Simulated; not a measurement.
A series of calculations on WS₂ and related structures

### Relaxation

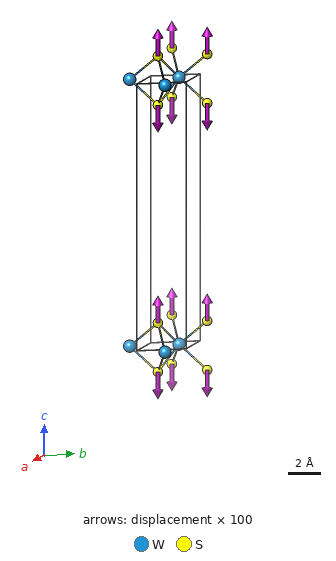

A relaxation of crystalline WS2 (set up in P-6m2). The starting structure is drawn; purple arrows show the displacements (the part carried along by the change of the cell is left out), magnified 100 times.

A ball-and-stick model of the cell of the calculation, seen slightly off an axis.

Computed with DFT PBE+D3(BJ), scalar-relativistic, plane waves, PAW.

The input:
```yaml
crystal:
  lattice:
    - [3.1835163552, 0.0, 0.0]
    - [-1.5917581776, 2.7570060369, 0.0]
    - [0.0, 0.0, 16.95057789]
  atoms:
    - { symbol: W, position: [0.33333333, 0.66666667, 0.0] }
    - { symbol: S, position: [0.66666667, 0.33333333, 0.90799949] }
    - { symbol: S, position: [0.66666667, 0.33333333, 0.09200051] }
basis:
  ecutwfc: 420
kpoints:
  mp_grid: { grid: [12, 12, 2] }
hamiltonian:
  xc: pbe
  dispersion: d3bj
scf:
  occupations: { method: gaussian, width: 0.02 }
output:
  forces: true
  stress: true
  eigenvalues: true
  write_density: true
  write_potential: true
  elf: true
  volumetric_format: npy
relax:
  adjacent_minimum: "off"
  f_tol: 0.005
  max_steps: 80
  cell: { stress_tol: 0.05 }
```

Run as
```bash
dft run input.yaml --threads 4 --pin off --max-ram 10240MiB --backend cpu --events-out ev --progress --plain --runs-dir out
```

### Atoms of which element are displaced furthest, and by how much?

Sulfur: up to 0.018 Å, against 0.000 Å for tungsten.

### What did the optimiser do to the structure, and how much energy did it gain?

The largest moves relative to the cell, 0.018 Å, are those of S2 and S3. S3 goes along +c. W stays in place. Cell: a = b 3.184 → 3.160 Å (−0.7 %), c 16.951 → 16.939 Å (−0.1 %). Volume −1.6 %. Some distances before and after: W1–W1 3.184 → 3.160 Å. The space group stays P-6m2 (No. 187). After 1 accepted move (3 points after the start) the energy has fallen by 2.3 meV per atom. Largest force component: 0.16 eV/Å at the start, 0.00094 eV/Å at the end. Pressure: −0.23 GPa at the start and −0.02 GPa at the end. The line search rejected the trial step at point 1 of the run, counted from 0. The SCF was repeated once at an unchanged geometry on a basis and grid sized afresh for the cell, which shifted the energy by less than 0.05 meV per atom at most.

### Relaxation

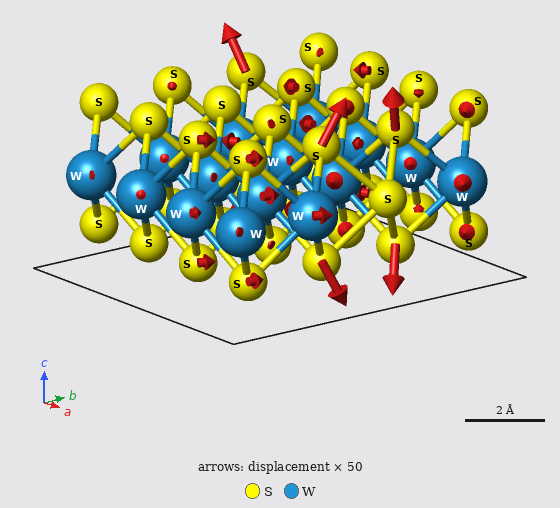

This is a relaxation of a defect cell of composition W5S11 (cell charge −1). The starting structure is drawn; red arrows show the displacements, 50 times their true length.

A ball-and-stick model of the cell of the calculation, outlined in the plane, without the vacuum, seen slightly off an axis.

Case: S on a W site (c), charge -1, atoms relaxed at the host's cell.

Method: DFT PBE+D3(BJ), scalar-relativistic, plane waves, PAW. (plane-wave cutoff 420 eV; k-point mesh 2 × 2 × 2; occupations gaussian; smearing width 0.01 eV; collinear spin; atoms relaxed in a fixed cell; force threshold 0.025 eV/Å; at most 45 steps)

Atoms of which element are displaced furthest, and by how much?

Answer. Sulfur: up to 0.028 Å, against 0.011 Å for tungsten.

What happened in the run?

Answer. The energy falls by 42.1 meV per cell of the calculation in 2 accepted moves (3 points after the start). The largest force component goes from 0.41 to 0.012 eV/Å. The line search rejected the trial step at point 1 of the run, counted from 0. The largest moves relative to the structure's centre, 0.028 Å, are those of S atoms. By element the largest moves are S 0.028 Å, W 0.011 Å. The cell stays as it was. Near-neighbour distances that change, for instance: W–W 3.220 → 3.200 Å, S–W 2.398 → 2.416 Å, W–W 3.153 → 3.163 Å, W–W 3.099 → 3.107 Å.

Limits of the set-up: the cell is charged, on a uniform background, and energies carry no finite-size correction.

### Defect

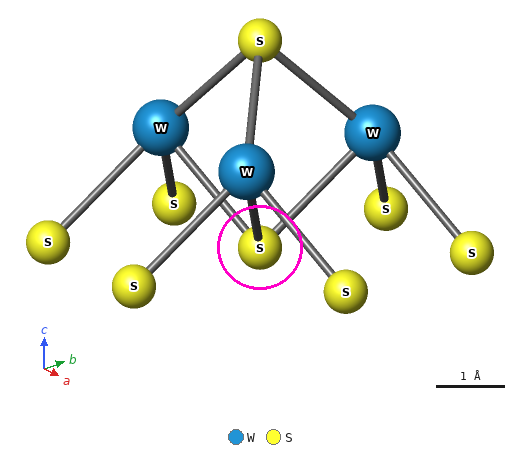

Perfect WS2. Style: ball-and-stick. Shown: the atoms within 3.3 Å of one point, slightly off an axis.

Level of theory: DFT PBE+D3(BJ), scalar-relativistic, plane waves, PAW. (plane-wave cutoff 420 eV; k-point mesh 2 × 2 × 2; occupations gaussian; smearing width 0.01 eV; collinear spin) The cell is small and the k-mesh coarse, so the numbers are rough. A uniform background neutralises the charged cell. The axes drawn are those of the host's conventional cell.

A sulfur atom is replaced by tungsten at the ringed place, in charge state +1. The supercell has 48 sites, and the atoms are relaxed at the host's cell.

### How do the neighbours respond?

In the host the S atom has 3 W at 2.41 Å; the W atom ends with 3 W at 2.57 Å. Of the host's atoms, a sulfur atom moves furthest from its site, by 0.15 Å. The W atom itself moves about 0.17 Å from where it was put, the exact value depending on how a shift of the host is counted.

The relaxed defect, seen from the same direction:

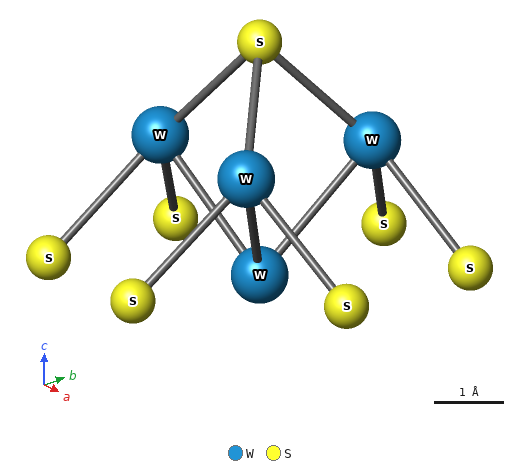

Wall time of the runs, where recorded: PBE+D3(BJ) cell relaxation (3 atoms), 11 s on 4 threads of Intel Xeon 6975P-C (Granite Rapids); PBE+D3(BJ) single point (48 atoms), 54 s on 4 threads of Arm Neoverse V1; PBE+D3(BJ) relaxation (48 atoms), 8.5 min on 4 threads of Arm Neoverse V2. The times give a sense of scale, and aren't a controlled comparison. The machines were shared with other jobs. The program was a development build.
